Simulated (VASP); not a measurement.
# CdF2: what the fields show

Input

```
SYSTEM = CdF2
  ALGO = Fast
  EDIFF = 1E-6
  ENCUT = 520
  GGA = CA
  ISIF = 2
  ISMEAR = 0
  LASPH = .True.
  LCHARG = .True.
  LELF = .True.
  LREAL = .False.
  LVHAR = .True.
  LWAVE = .False.
  NBANDS = 20
  NELM = 100
  PREC = Accurate
  SIGMA = 0.05
```

Launched as:

```sh
cat potpaw_LDA.64/Cd/POTCAR potpaw_LDA.64/F/POTCAR > POTCAR
mpirun -np 1 vasp_std > vasp.out
```

Below, planes, directions and counts refer to the conventional cell (a = 3.75 Å, b = 3.75 Å, c = 5.30 Å, α = 90.00°, β = 90.00°, γ = 90.00°).

Space group I4mm; changed on purpose from its base cell (atom 1 (Cd) moved by (-0.300, +0.000) A along y and z); not relaxed (largest force 2.0 eV/Å); computed pressure about 7 GPa in this cell.

Level of theory: Kohn-Sham DFT of a periodic cell, LDA, VASP PAW LDA potentials, recommended (VASP 6.6.1).

Core electrons are frozen (PAW), and the valence fields are smoothed inside the atomic spheres.

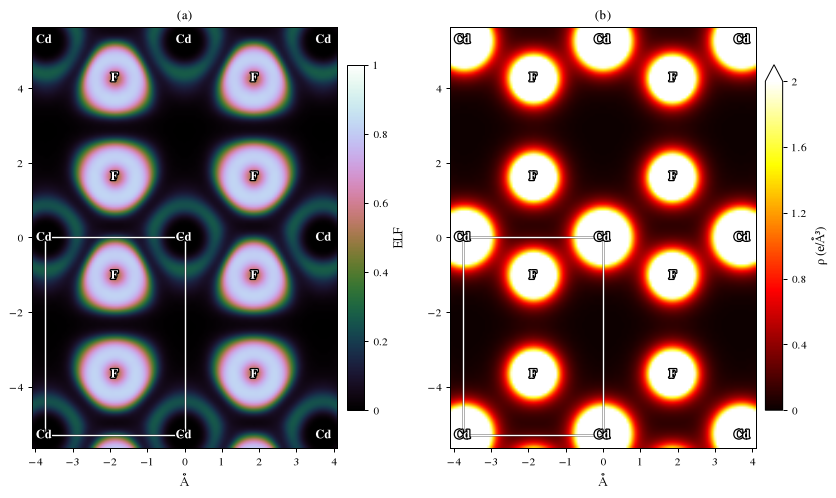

Figure 1. (a) ELF; (b) valence charge density (pseudo) on the (100) plane of the conventional cell.

**Read the bonding off the picture.**

The section cuts through Cd and F sites.
Cd–F (2.13 Å): ρ at the midpoint is about 0.48 e/Å³; the ELF peaks at about 0.80 in the valence shell of F, 0.6 Å from its nucleus, and drops to about 0.10 between the two atoms; no localised pair shows between them.
Between the atoms the lowest density in this plane is 0.009 e/Å³.

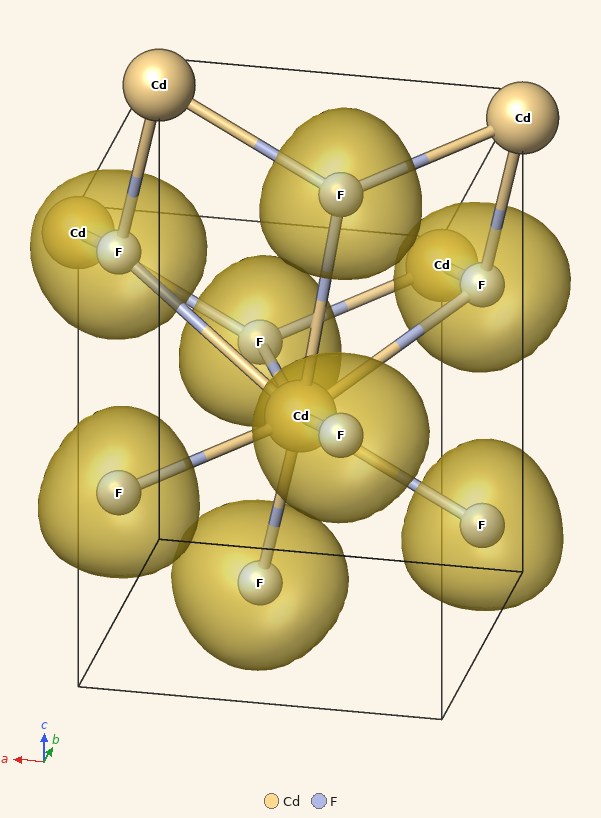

Figure 2. Isosurface of the ELF at 0.6 (yellow), seen at an oblique angle. Core shells and regions of very low density are left out. Sticks mark near contacts.

**Describe the localisation domains.**

The ELF exceeds this value in four regions wrapped around F (the valence shell of each), counted in one cell of 6 atoms. Regions shared between cells count once.

**Does the calculation make it a metal, or give it a gap?**

It is gapped, with a Kohn–Sham gap of 2.8 eV at the computed k-points, an upper bound to the gap of this method.

The LDA single point behind this (3 atoms in its input) needed 50 s of wall time on one MPI rank of Intel Xeon Platinum 8375C (Ice Lake). The host was shared with other jobs.
